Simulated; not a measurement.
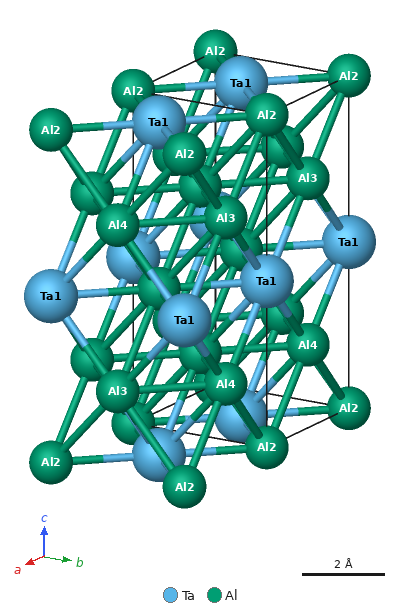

This is crystalline TaAl$_{3}$ (set up in I4/mmm). A ball-and-stick model of the conventional cell (2 times the calculation's cell), repeated 2 × 1 × 1 with one cell outlined, seen from a free direction. Lengths and directions refer to the drawn axes.

Theory: DFT PBEsol, scalar-relativistic, plane waves, PAW. (plane-wave cutoff 420 eV; k-point mesh 16 × 16 × 16; occupations gaussian; smearing width 0.1 eV; no spin polarisation)

Change: The crystal is put under a hydrostatic pressure of 10 GPa. Cell and atoms are relaxed at that pressure.

### Predict the response.

The energy rises by 28.3 meV per atom. The pressure goes from 0.0 to 10.0 GPa. Both are metals. The volume changes by −6.2 %, with a = b 3.829 → 3.750 Å (−2.1 %), c 8.503 → 8.318 Å (−2.2 %). No atom moves by more than 0.005 Å relative to the cell. Near-neighbour distances before and after: Al–Al 2.861 → 2.800 Å, Al–Ta 2.861 → 2.800 Å, Al–Ta 2.708 → 2.652 Å, Al–Al 2.708 → 2.652 Å. The space group stays I4/mmm (No. 139).

Drawn alike, the variant:

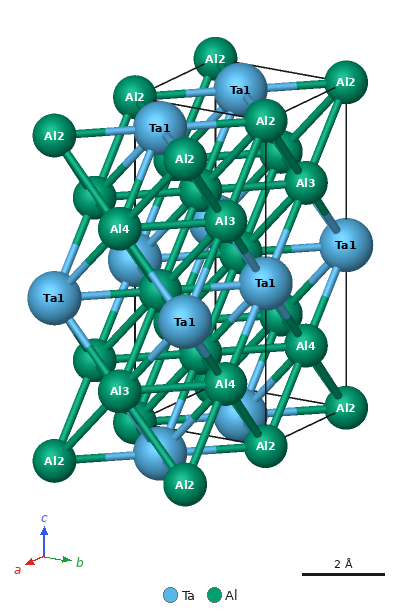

Run times: of two of the runs behind this (inputs of 4 atoms), the shorter took 35 s of wall time and the longer 95 s, on one thread of Arm Neoverse V1 or Intel Xeon 6975P-C (Granite Rapids). Of these: PBEsol cell relaxation, 95 s. The hosts were shared, so the times are rough. The program was a development build.
